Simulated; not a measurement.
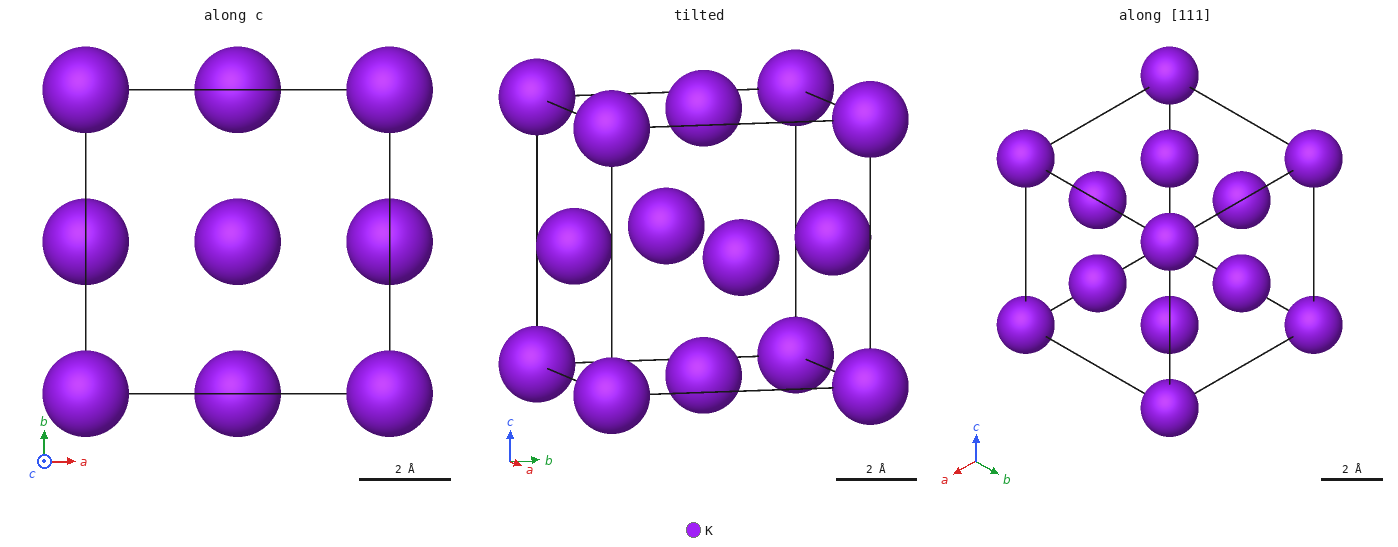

Shown here is a spheres-only view of the crystal, taken along the c axis, slightly off an axis and along [111]. One conventional unit cell is framed, with atoms on its boundary repeated.

### How many atoms count towards one cell?

4 (potassium), counting shared atoms by their share.

### What lattice type does the structure have?

Face-centred cubic.

### Space group?

Fm-3m (No. 225), with K on 4a.

### Which prototype does it follow?

Face-centred cubic (Cu type).

The model was built from a structure as deposited in the Crystallography Open Database, with elements exchanged, so it need not be a known form of the compound. This is the structure after a relaxation with DFT r2SCAN, scalar-relativistic, plane waves, PAW.

Cost: the r2SCAN cell relaxation behind this took 15 s (wall time) on one thread of Arm Neoverse V2, with a peak memory of 0.56 GiB. The host was shared, so the time is rough. The program was a development build.
